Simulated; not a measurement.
## A series of single points on Ta2N

System: Ta2N (P3m1, 3 atoms in the cell).
Method: DFT PBEsol, scalar-relativistic, plane waves, PAW, no spin polarisation.

The 8 runs differ only in the geometry, by a shift of atoms along one path in a fixed cell. The shift s is measured from run 5: N3 moves along the Cartesian direction (0.00, 0.00, 1.00), and Ta1 and Ta2 with it in fixed proportion. The structure derives from a Materials Project entry.

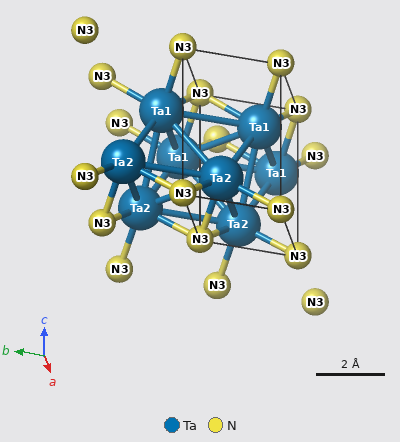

Figure 1. The structure of run 5 (ball-and-stick view of the cell of the calculation, repeated 2 × 2 × 1, seen at an oblique angle; atoms are numbered from 1 in the order of the input).

**Input of run 5**
```yaml
crystal:
  lattice:
    - [3.0786153869, 0.0, 0.0]
    - [-1.5393076935, 2.6661591336, 0.0]
    - [0.0, 0.0, 4.823257178]
  atoms:
    - { symbol: Ta, position: [0.6666666667, 0.3333333333, 0.7458943429] }
    - { symbol: Ta, position: [0.3333333333, 0.6666666667, 0.2533834467] }
    - { symbol: "N", position: [0.0, 0.0, 0.0093297949] }
basis:
  ecutwfc: 420
kpoints:
  mp_grid: { grid: [18, 18, 10] }
hamiltonian:
  xc: pbesol
scf:
  occupations: { method: gaussian, width: 0.15 }
output:
  forces: true
  stress: true
  eigenvalues: true
```

Command:
```bash
dft run input.yaml --threads 2 --pin off --max-ram 5120MiB --backend cpu --events-out ev --progress --plain --runs-dir out
```

Run 4 differs from it as follows:
```diff
-    - { symbol: Ta, position: [0.6666666667, 0.3333333333, 0.7458943429] }
-    - { symbol: Ta, position: [0.3333333333, 0.6666666667, 0.2533834467] }
-    - { symbol: "N", position: [0.0, 0.0, 0.0093297949] }
+    - { symbol: Ta, position: [0.6666666667, 0.3333333333, 0.7460147113] }
+    - { symbol: Ta, position: [0.3333333333, 0.6666666667, 0.2535038151] }
+    - { symbol: "N", position: [0.0, 0.0, 0.0062198632] }
```

**Results, with one run withheld**

| run | shift s of N3 (Å) | free energy per atom, from the lowest run given (meV) | pressure (GPa) | force along the path (eV/Å) |
| --- | --- | --- | --- | --- |
| 1 | −0.1650 | 40.90 | 1.51 | 2.054 |
| 2 | −0.1050 | 9.82 | 0.39 | 1.045 |
| 3 | −0.0300 | 0.00 | 0.03 | −0.262 |
| 4 | −0.0150 | ? | ? | ? |
| 5 | 0.0000 | 5.24 | 0.22 | −0.785 |
| 6 | 0.0300 | 15.69 | 0.60 | −1.302 |
| 7 | 0.0450 | 22.83 | 0.86 | −1.556 |
| 8 | 0.0600 | 31.25 | 1.16 | −1.807 |

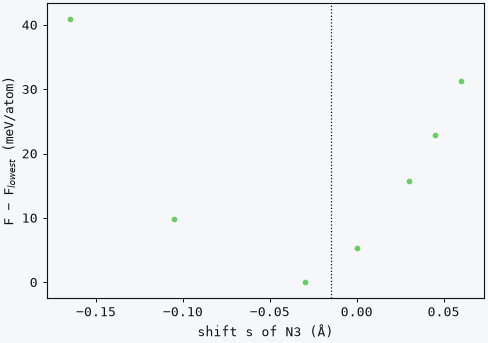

Figure 2. Free energy per atom of the runs given; the dotted line marks run 4.

What should run 4 give?

A cubic polynomial in the coordinate, fitted to the 7 runs given, misses them by at most 0.04 meV per atom. With x = s + 0.0236, it reads F = 0.71558 + 123.44 x + 2891.8 x² + 60.819 x³ (meV per atom). At run 4 it gives 1.99 meV per atom, and the run itself gives 1.97. The slope of the fit gives a force −dF/ds of −0.520 eV/Å along the path (summed over the atoms that move), and the printed forces give −0.524 eV/Å. The fit has its minimum at s = −0.0450 Å.

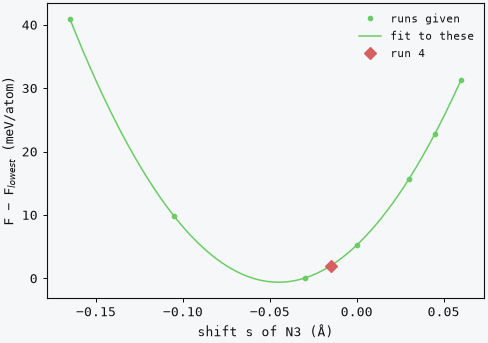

Figure 3. The fit and the withheld run.

**Output, shortened to warnings, some set-up lines, iterations and results (run 4)**
```
Basis set: ecut = 420 eV, 761 PW (Γ), exchange–correlation on 48×48×72 points (8 copies of the dense FFT grid, shifted against one another)
Symmetry: 6 space group operations
k-points: 330 of 3240 (time reversal used)
Initial density: superposition of atomic densities (neutral atoms: chi_scale 0, normalization atom), corrected by the library's trained network
[...]
SCF iter   1: F=—  HF=-19994.297168 eV  |F-HF|=—  |Δ(HF+E_count)|=         —  Δρ=1.03e-2  dr2=3.43e-2  ethr=1.77e-3  ⟨swp⟩=5.0  Hψ=28780  notcnv=0
SCF iter   2: F=—  HF=-19994.289595 eV  |F-HF|=—  |Δ(HF+E_count)|=   7.57e-3  Δρ=3.68e-3  dr2=6.57e-3  ethr=1.11e-4  ⟨swp⟩=1.6  Hψ=9466  notcnv=0
SCF iter   3: F=—  HF=-19994.288688 eV  |F-HF|=—  |Δ(HF+E_count)|=   9.07e-4  Δρ=2.12e-3  dr2=2.61e-3  ethr=2.12e-5  ⟨swp⟩=1.0  Hψ=6520  notcnv=0
SCF iter   4: F=—  HF=-19994.288040 eV  |F-HF|=—  |Δ(HF+E_count)|=   6.49e-4  Δρ=2.43e-4  dr2=2.69e-5  ethr=8.43e-6  ⟨swp⟩=2.0  Hψ=7907  notcnv=0
SCF iter   5: F=—  HF=-19994.288033 eV  |F-HF|=—  |Δ(HF+E_count)|=   6.28e-6  Δρ=6.23e-5  dr2=1.47e-6  ethr=8.68e-8  ⟨swp⟩=2.0  Hψ=9054  notcnv=0
SCF iter   6: F=-19994.288033 eV  HF=-19994.288033 eV  |F-HF|=3.09e-8  |Δ(HF+E_count)|=   3.39e-7  Δρ=1.05e-5  dr2=5.61e-8  ethr=3.23e-10  ⟨swp⟩=4.7  Hψ=32713  notcnv=0
SCF 1 converged in 6 iterations: F = -19994.288033 eV  dr2 = 5.61e-8
SCF converged after 6 iterations
Free energy (F): -19994.288033 eV
Harris-Foulkes:  -19994.288033 eV  (|F-HF|=3.09e-8)
Internal energy: -19994.274477 eV  (E = F + TS)
E sigma→0 (E₀):  -19994.281255 eV
Entropy (-TS):   -0.013555 eV (-4.518 meV/atom)
Fermi energy:    20.086559 eV
--- Per-component energies (eV) ---
  E_band       = -164.328055
  E_kinetic    = 866.692776
  E_local      = -1219.378172  (includes V_loc(G=0)·N_el)
  E_nonlocal   = 79.621710
  E_hartree    = 422.585621
  E_xc         = -495.372807
  E_vxc        = -486.088133  (∫ρ·V_xc dr)
  E_paw        = -16668.045813  (= ΣΔE_a)
  E_vpaw       = -250.347702  (= ΣTr[D̂ρ^β])
  E_aug_tail   = 0.000433  (compensation charges beyond the density's cutoff)
  E_ewald      = -2980.833618
  E_core_change = 0.455392  (= ΣΔE_core)
  E_smearing   = -0.013555  (= −TS)
  E_closure    = 0.000000  (closes the sum)
  Σ components = -19994.288033   (vs F -19994.288033, Δ=0.00e0)
--- Forces (eV/Å), atoms counted from 1 ---
  atom   1  Ta     0.00000000    -0.00000000     0.24645798
  atom   2  Ta    -0.00000000     0.00000000     0.25849852
  atom   3  N     -0.00000000    -0.00000000    -0.50485153
  max |Σ_I F_I| component: 1.05e-4 eV/Å
--- Stress (GPa, compression-positive) ---
        0.114300      -0.000000       0.000000
        0.000000       0.114300       0.000000
        0.000000       0.000000       0.083516
  P = ⅓ Tr σ = 0.1040 GPa (1.040 kbar)
```

Notes: Spin–orbit coupling is left out, which matters for Ta. The cell holds an odd number of electrons but the run has no spin polarisation.

Timing: 8 timed runs behind this (PBEsol single point; inputs of 3 atoms) needed 4.9 to 5.1 s of wall time each (median 5 s), on 2 threads of Intel Xeon 6975P-C (Granite Rapids). The hosts were shared, so the times are rough. The program was a development build.
